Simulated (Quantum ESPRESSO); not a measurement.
## Run report: In₂Te₃, band-structure run (part 1 of 3)

The run: band-structure run of In₂Te₃ (Imm2, 5 atoms in the cell). Method and program: Kohn-Sham DFT of a periodic cell, PBEsol, GBRV 1.5 PBEsol, no spin polarisation (Quantum ESPRESSO 7.5).

The structure derives from a Materials Project entry.

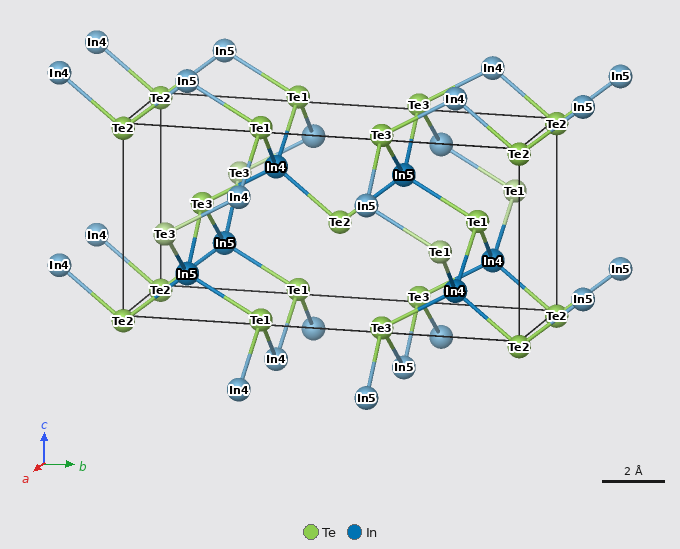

The structure (ball-and-stick view of the cell 2 times as large as that of the calculation, set on its symmetry axes, seen slightly off an axis; neighbours outside the cell are drawn fainter; atoms are numbered from 1 in the order of the input). Near neighbours in the crystal (not all of them lie inside the picture): Te has 3 In at 2.86 to 2.89 Å; Te has 2 In at 2.76 Å; In has 4 Te at 2.76 to 2.89 Å.

The input
```
&CONTROL
  calculation = 'scf'
  prefix = 'pwscf'
  outdir = './tmp'
  pseudo_dir = './pseudo'
  tprnfor = .true.
  tstress = .true.
  disk_io = 'low'
/
&SYSTEM
  ibrav = 0
  celldm(1) = 8
  nat = 5
  ntyp = 2
  ecutwfc = 56
  ecutrho = 448
  nbnd = 31
  occupations = 'smearing'
  smearing = 'fd'
  degauss = 0.00367493
/
&ELECTRONS
  conv_thr = 1d-09
  electron_maxstep = 120
  mixing_beta = 0.5
/
ATOMIC_SPECIES
Te   127.6000 te_pbesol_v1.uspp.F.UPF
In   114.8180 in_pbesol_v1.4.uspp.F.UPF
CELL_PARAMETERS alat
 -0.5284362813410   1.5842481395683   0.7616442672857
  0.5284362813410  -1.5842481395683   0.7616442672857
  0.5284362813410   1.5842481395683  -0.7616442672857
ATOMIC_POSITIONS crystal
Te     0.3709840000    0.0234335000    0.3475505000
Te     0.9731835000    0.9731835000    0.0000000000
Te     0.6758830000    0.0234335000    0.6524495000
In     0.0787470000    0.2400540000    0.8386930000
In     0.4013610000    0.2400540000    0.1613070000
K_POINTS automatic
7 7 7 0 0 0
```

File bands.in
```
&CONTROL
  calculation = 'bands'
  prefix = 'pwscf'
  outdir = './tmp'
  pseudo_dir = './pseudo'
  disk_io = 'low'
  verbosity = 'high'
/
&SYSTEM
  ibrav = 0
  celldm(1) = 8
  nat = 5
  ntyp = 2
  ecutwfc = 56
  ecutrho = 448
  nbnd = 31
  occupations = 'smearing'
  smearing = 'fd'
  degauss = 0.00367493
/
&ELECTRONS
  conv_thr = 1d-08
  electron_maxstep = 120
  mixing_beta = 0.5
  diago_full_acc = .true.
  startingwfc = 'random'
/
ATOMIC_SPECIES
Te   127.6000 te_pbesol_v1.uspp.F.UPF
In   114.8180 in_pbesol_v1.4.uspp.F.UPF
CELL_PARAMETERS alat
 -0.5284362813410   1.5842481395683   0.7616442672857
  0.5284362813410  -1.5842481395683   0.7616442672857
  0.5284362813410   1.5842481395683  -0.7616442672857
ATOMIC_POSITIONS crystal
Te     0.3709840000    0.0234335000    0.3475505000
Te     0.9731835000    0.9731835000    0.0000000000
Te     0.6758830000    0.0234335000    0.6524495000
In     0.0787470000    0.2400540000    0.8386930000
In     0.4013610000    0.2400540000    0.1613070000
K_POINTS crystal
60
 0.0000000000  0.0000000000  0.0000000000 1
 0.0396878552 -0.0396878552 -0.0396878552 1
 0.0793757104 -0.0793757104 -0.0793757104 1
 0.1190635656 -0.1190635656 -0.1190635656 1
 0.1587514208 -0.1587514208 -0.1587514208 1
 0.1984392760 -0.1984392760 -0.1984392760 1
 0.2381271312 -0.2381271312 -0.2381271312 1
 0.2778149864 -0.2778149864 -0.2778149864 1
 0.3418874144 -0.2137425585 -0.3418874144 1
 0.4059598424 -0.1496701305 -0.4059598424 1
 0.4700322703 -0.0855977026 -0.4700322703 1
 0.5000000000  0.0000000000 -0.5000000000 1
 0.7500000000 -0.2500000000 -0.2500000000 1
 0.6875000000 -0.3125000000 -0.1875000000 1
 0.6250000000 -0.3750000000 -0.1250000000 1
 0.5625000000 -0.4375000000 -0.0625000000 1
 0.5000000000 -0.5000000000  0.0000000000 1
 0.6110925068 -0.6110925068  0.1389074932 1
 0.7221850136 -0.7221850136  0.2778149864 1
 0.6851541780 -0.6851541780  0.3148458220 1
 0.6481233424 -0.6481233424  0.3518766576 1
 0.6110925068 -0.6110925068  0.3889074932 1
 0.5740616712 -0.5740616712  0.4259383288 1
 0.5370308356 -0.5370308356  0.4629691644 1
 0.5000000000 -0.5000000000  0.5000000000 1
 0.4000000000 -0.4000000000  0.4000000000 1
 0.3000000000 -0.3000000000  0.3000000000 1
 0.2000000000 -0.2000000000  0.2000000000 1
 0.1000000000 -0.1000000000  0.1000000000 1
 0.0000000000  0.0000000000  0.0000000000 1
 0.0512971194  0.0512971194 -0.0512971194 1
 0.1025942387  0.1025942387 -0.1025942387 1
 0.1538913581  0.1538913581 -0.1538913581 1
 0.2051884774  0.2051884774 -0.2051884774 1
 0.2564855968  0.2564855968 -0.2564855968 1
 0.3077827161  0.3077827161 -0.3077827161 1
 0.4038913581  0.1538913581 -0.1538913581 1
 0.5000000000  0.0000000000  0.0000000000 1
 0.5312500000 -0.0312500000 -0.0312500000 1
 0.5625000000 -0.0625000000 -0.0625000000 1
 0.5937500000 -0.0937500000 -0.0937500000 1
 0.6250000000 -0.1250000000 -0.1250000000 1
 0.6562500000 -0.1562500000 -0.1562500000 1
 0.6875000000 -0.1875000000 -0.1875000000 1
 0.7187500000 -0.2187500000 -0.2187500000 1
 0.7500000000 -0.2500000000 -0.2500000000 1
 0.5299677297  0.0855977026 -0.5299677297 1
 0.5021946030  0.1133708292 -0.5021946030 1
 0.4744214763  0.1411439559 -0.4744214763 1
 0.4466483496  0.1689170826 -0.4466483496 1
 0.4188752229  0.1966902093 -0.4188752229 1
 0.3911020962  0.2244633360 -0.3911020962 1
 0.3633289695  0.2522364627 -0.3633289695 1
 0.3355558428  0.2800095894 -0.3355558428 1
 0.3077827161  0.3077827161 -0.3077827161 1
 0.6922172839 -0.3077827161  0.3077827161 1
 0.6441629629 -0.3558370371  0.3558370371 1
 0.5961086419 -0.4038913581  0.4038913581 1
 0.5480543210 -0.4519456790  0.4519456790 1
 0.5000000000 -0.5000000000  0.5000000000 1
```

Machine: 2 threads of Arm Neoverse V1, 24 GiB of memory available, shared host.

Launch command:
```bash
OMP_NUM_THREADS=1 mpirun -n 2 pw.x -nk 2 -in pw.in > pw.out
OMP_NUM_THREADS=1 mpirun -n 2 pw.x -nk 2 -in bands.in > bands.out
```

Log
```
This program is part of the open-source Quantum ESPRESSO suite
     for quantum simulation of materials; please cite
         "P. Giannozzi et al., J. Phys.:Condens. Matter 21 395502 (2009);
         "P. Giannozzi et al., J. Phys.:Condens. Matter 29 465901 (2017);
         "P. Giannozzi et al., J. Chem. Phys. 152 154105 (2020);
          URL
     in publications or presentations arising from this work. More details at

     Message from routine setup:
     using ibrav=0 with symmetry is DISCOURAGED, use correct ibrav instead

     K-points division:     npool     =       2
     Subspace diagonalization in iterative solution of the eigenvalue problem:
     a serial algorithm will be used

     G-vector sticks info
     --------------------
     sticks:   dense  smooth     PW     G-vecs:    dense   smooth      PW
     Sum        5811    2887    861               209097    73813   11969

     Using Slab Decomposition

     bravais-lattice index     =            0
     lattice parameter (alat)  =       8.0000  a.u.
     unit-cell volume          =    1305.8640 (a.u.)^3
     number of atoms/cell      =            5
     number of atomic types    =            2
     number of electrons       =        44.00
     number of Kohn-Sham states=           31
     kinetic-energy cutoff     =      56.0000  Ry
     charge density cutoff     =     448.0000  Ry
     scf convergence threshold =      1.0E-09
     mixing beta               =       0.5000
     number of iterations used =            8  plain     mixing
     Exchange-correlation= SLA  PW   PSX  PSC
                           (   1   4  10   8   0   0   0)

     celldm(1)=   8.000000  celldm(2)=   0.000000  celldm(3)=   0.000000
     celldm(4)=   0.000000  celldm(5)=   0.000000  celldm(6)=   0.000000

     crystal axes: (cart. coord. in units of alat)
               a(1) = (  -0.528436   1.584248   0.761644 )
               a(2) = (   0.528436  -1.584248   0.761644 )
               a(3) = (   0.528436   1.584248  -0.761644 )

     reciprocal axes: (cart. coord. in units 2 pi/alat)
               b(1) = ( -0.000000  0.315607  0.656474 )
               b(2) = (  0.946188  0.000000  0.656474 )
               b(3) = (  0.946188  0.315607  0.000000 )

     PseudoPot. # 1 for Te read from file:
     te_pbesol_v1.uspp.F.UPF
     Pseudo is Ultrasoft + core correction, Zval =  6.0
     Generated by new atomic code, or converted to UPF format
     Using radial grid of  891 points,  5 beta functions with:
                l(1) =   0
                l(2) =   0
                l(3) =   1
                l(4) =   1
                l(5) =   2
     Q(r) pseudized with  6 coefficients,  rinner =    1.800   1.800   1.800
                                                       1.800   1.800

     PseudoPot. # 2 for In read from file:
     in_pbesol_v1.4.uspp.F.UPF
     Pseudo is Ultrasoft + core correction, Zval = 13.0
     Generated by new atomic code, or converted to UPF format
     Using radial grid of  889 points,  6 beta functions with:
                l(1) =   0
                l(2) =   0
                l(3) =   1
                l(4) =   1
                l(5) =   2
                l(6) =   2
     Q(r) pseudized with  6 coefficients,  rinner =    1.400   1.400   1.400
                                                       1.400   1.400

     atomic species   valence    mass     pseudopotential
     Te                6.00   127.60000     Te( 1.00)
     In               13.00   114.81800     In( 1.00)

      4 Sym. Ops. (no inversion) found

   Cartesian axes

     site n.     atom                  positions (alat units)
         1        Te     tau(   1) = (   0.0000000   1.1012125   0.0356960  )
         2        Te     tau(   2) = (   0.0000000   0.0000000   1.4824393  )
         3        Te     tau(   3) = (  -0.0000000   2.0672838   0.0356960  )
         4        In     tau(   4) = (   0.5284363   1.0731475  -0.3959728  )
         5        In     tau(   5) = (   0.0000000   0.5111006   0.3656715  )

     number of k points=    64  Fermi-Dirac smearing, width (Ry)=  0.0037
                       cart. coord. in units 2pi/alat
        k(    1) = (   0.0000000   0.0000000   0.0000000), wk =   0.0058309
        k(    2) = (   0.1351697   0.0450867   0.0000000), wk =   0.0233236
        k(    3) = (   0.2703394   0.0901735   0.0000000), wk =   0.0233236
        k(    4) = (   0.4055091   0.1352602   0.0000000), wk =   0.0233236
        k(    5) = (   0.1351697   0.0000000   0.0937821), wk =   0.0233236
        k(    6) = (   0.2703394   0.0450867   0.0937821), wk =   0.0466472
        k(    7) = (   0.4055091   0.0901735   0.0937821), wk =   0.0466472
        k(    8) = (   0.5406788   0.1352602   0.0937821), wk =   0.0466472
        k(    9) = (  -0.2703394  -0.1352602   0.0937821), wk =   0.0466472
        k(   10) = (  -0.1351697  -0.0901735   0.0937821), wk =   0.0466472
        k(   11) = (  -0.0000000  -0.0450867   0.0937821), wk =   0.0233236
        k(   12) = (   0.2703394   0.0000000   0.1875641), wk =   0.0233236
        k(   13) = (   0.4055091   0.0450867   0.1875641), wk =   0.0466472
        k(   14) = (   0.5406788   0.0901735   0.1875641), wk =   0.0466472
        k(   15) = (   0.6758485   0.1352602   0.1875641), wk =   0.0466472
        k(   16) = (  -0.1351697  -0.1352602   0.1875641), wk =   0.0466472
        k(   17) = (  -0.0000000  -0.0901735   0.1875641), wk =   0.0233236
        k(   18) = (   0.1351697  -0.0450867   0.1875641), wk =   0.0466472
        k(   19) = (   0.4055091   0.0000000   0.2813462), wk =   0.0233236
        k(   20) = (   0.5406788   0.0450867   0.2813462), wk =   0.0466472
        k(   21) = (   0.6758485   0.0901735   0.2813462), wk =   0.0466472
        k(   22) = (   0.8110182   0.1352602   0.2813462), wk =   0.0466472
        k(   23) = (  -0.0000000  -0.1352602   0.2813462), wk =   0.0233236
        k(   24) = (   0.1351697  -0.0901735   0.2813462), wk =   0.0466472
        k(   25) = (   0.2703394  -0.0450867   0.2813462), wk =   0.0466472
        k(   26) = (   0.2703394   0.0901735   0.1875641), wk =   0.0466472
        k(   27) = (   0.4055091   0.1352602   0.1875641), wk =   0.0466472
        k(   28) = (  -0.0000000  -0.0000000   0.1875641), wk =   0.0116618
        k(   29) = (   0.4055091   0.0901735   0.2813462), wk =   0.0466472
        k(   30) = (   0.5406788   0.1352602   0.2813462), wk =   0.0466472
        k(   31) = (   0.6758485   0.1803469   0.2813462), wk =   0.0466472
        k(   32) = (  -0.0000000  -0.0450867   0.2813462), wk =   0.0233236
        k(   33) = (   0.1351697  -0.0000000   0.2813462), wk =   0.0233236
        k(   34) = (  -0.0000000  -0.0901735   0.3751283), wk =   0.0233236
        k(   35) = (   0.1351697  -0.0450867   0.3751283), wk =   0.0466472
        k(   36) = (   0.2703394  -0.0000000   0.3751283), wk =   0.0233236
        k(   37) = (  -0.0000000   0.1803469  -0.1875641), wk =   0.0233236
        k(   38) = (  -0.8110182  -0.0901735  -0.1875641), wk =   0.0466472
        k(   39) = (  -0.6758485  -0.0450867  -0.1875641), wk =   0.0466472
        k(   40) = (  -0.5406788  -0.0000000  -0.1875641), wk =   0.0233236
        k(   41) = (   0.0000000   0.1352602  -0.0937821), wk =   0.0233236
        k(   42) = (   0.1351697   0.1803469  -0.0937821), wk =   0.0466472
        k(   43) = (  -0.6758485  -0.0901735  -0.0937821), wk =   0.0466472
        k(   44) = (  -0.5406788  -0.0450867  -0.0937821), wk =   0.0466472
        k(   45) = (  -0.4055091  -0.0000000  -0.0937821), wk =   0.0233236
        k(   46) = (  -0.0000000   0.0901735  -0.0000000), wk =   0.0116618
        k(   47) = (   0.1351697   0.1352602  -0.0000000), wk =   0.0233236
        k(   48) = (   0.2703394   0.1803469  -0.0000000), wk =   0.0233236
        k(   49) = (  -0.5406788  -0.0901735  -0.0000000), wk =   0.0233236
        k(   50) = (  -0.4055091  -0.0450867  -0.0000000), wk =   0.0233236
        k(   51) = (  -0.2703394  -0.0000000  -0.0000000), wk =   0.0116618
        k(   52) = (  -0.0000000   0.0000000   0.3751283), wk =   0.0116618
        k(   53) = (  -0.0000000  -0.0450867   0.4689103), wk =   0.0233236
        k(   54) = (   0.1351697   0.0000000   0.4689103), wk =   0.0233236
        k(   55) = (  -0.0000000   0.2254337  -0.0937821), wk =   0.0233236
        k(   56) = (  -0.8110182  -0.0450867  -0.0937821), wk =   0.0466472
        k(   57) = (  -0.6758485   0.0000000  -0.0937821), wk =   0.0233236
        k(   58) = (   0.0000000   0.1803469  -0.0000000), wk =   0.0116618
        k(   59) = (   0.1351697   0.2254337  -0.0000000), wk =   0.0233236
        k(   60) = (  -0.6758485  -0.0450867  -0.0000000), wk =   0.0233236
        k(   61) = (  -0.5406788   0.0000000  -0.0000000), wk =   0.0116618
        k(   62) = (  -0.0000000  -0.0000000   0.5626924), wk =   0.0116618
        k(   63) = (  -0.0000000   0.2705204  -0.0000000), wk =   0.0116618
        k(   64) = (  -0.8110182  -0.0000000  -0.0000000), wk =   0.0116618

     Dense  grid:   209097 G-vectors     FFT dimensions: ( 100, 100, 100)

     Smooth grid:    73813 G-vectors     FFT dimensions: (  72,  72,  72)

     Initial potential from superposition of free atoms

     starting charge      40.9994, renormalised to      44.0000
     Starting wfcs are   30 randomized atomic wfcs +    1 random wfcs

     Self-consistent Calculation

     iteration #  1     ecut=    56.00 Ry     beta= 0.50
     Davidson diagonalization with overlap
     ethr =  1.00E-02,  avg # of iterations =  6.2

     total energy              =    -344.79552198 Ry
     estimated scf accuracy    <       2.90839384 Ry

     iteration #  2     ecut=    56.00 Ry     beta= 0.50
     Davidson diagonalization with overlap
     ethr =  6.61E-03,  avg # of iterations =  2.0

     total energy              =    -345.66671035 Ry
     estimated scf accuracy    <       0.41751245 Ry
```

Cost: the PBEsol band structure behind this (5 atoms in its input) needed 13 min (wall time) on 2 MPI ranks of Arm Neoverse V1. The machine was shared with other jobs.
